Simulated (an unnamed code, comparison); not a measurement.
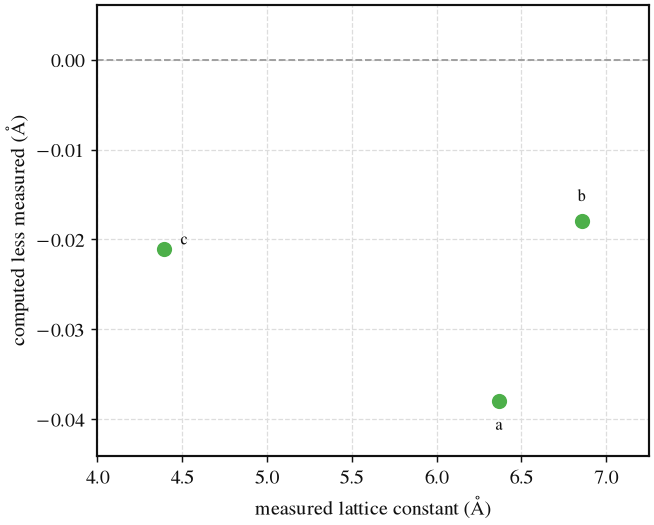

Caption: Comparison of calculated and measured values of the lattice constant for YF₃ (orthorhombic beta-YF3 type), space group Pnma (No. 62). The deviations are plotted against the measured values.

The measurement: X-ray diffraction; bulk crystal.

The mean deviation, computed less measured, is −0.026 Å and the mean absolute deviation 0.026 Å; every computed value is too low. The largest miss is that of a: 6.329 computed against 6.367 Å measured. The values, computed (measured): a 6.329 (6.367); b 6.840 (6.858); c 4.372 (4.393).

How it was computed, with the unnamed code: density functional and related methods for the ideal system with static nuclei, beside a published experiment.

measurement temperature 293 K; method PBEsol; wave cutoff 420 eV; k mesh 4x4x6.

Notes kept with the whole set of runs made for this paper; some concern runs or levels that aren't shown here:
- Plain PBE (with or without D3, U or spin-orbit coupling) is not among the levels shown.
- r2SCAN is not among the levels shown.

Time and hardware: 4 of the runs behind this (unnamed code; inputs of 16 atoms) needed 9.9 s to 2.7 min of wall time each, on 4 threads of Intel Xeon at 2.5 GHz (Skylake/Cascade Lake). Of these: PBEsol single point, 12 s; PBEsol cell relaxation, 2.2 min. This isn't a like-for-like benchmark. The hosts were shared with other jobs. The unnamed code was a development build.
